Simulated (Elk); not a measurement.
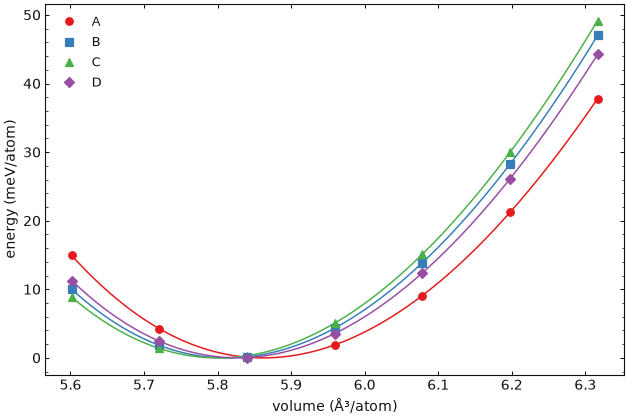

Plotted: energy against volume, with one curve for each functional, for BN (space group F-43m). The labels are replaced by letters. In alphabetical order the cases are: PBEsol; PBEsol + D3; PBEsol + D3(BJ); PBEsol + D4.

Computed with Elk 11.2.3 (patched build): all-electron LAPW DFT, no spin polarisation; energies at scaled volumes of the given cell, shape and fractions fixed, counted from the fit's minimum, third-order Birch-Murnaghan fit. All runs: no spin polarisation.

```csv
setting,value
k mesh,10×10×10
occupations,Fermi–Dirac
smearing width,0.05 eV
potentials,APW+lo converged
```

Question: Which letter stands for which functional?

Answer: A: PBEsol; B: PBEsol + D4; C: PBEsol + D3(BJ); D: PBEsol + D3.

Time and hardware: the PBEsol equation of state behind this (2 atoms in its input) took 18 min of wall time on 2 threads of Intel Xeon Platinum 8488C (Sapphire Rapids). The host was shared with other jobs, which can slow a run.
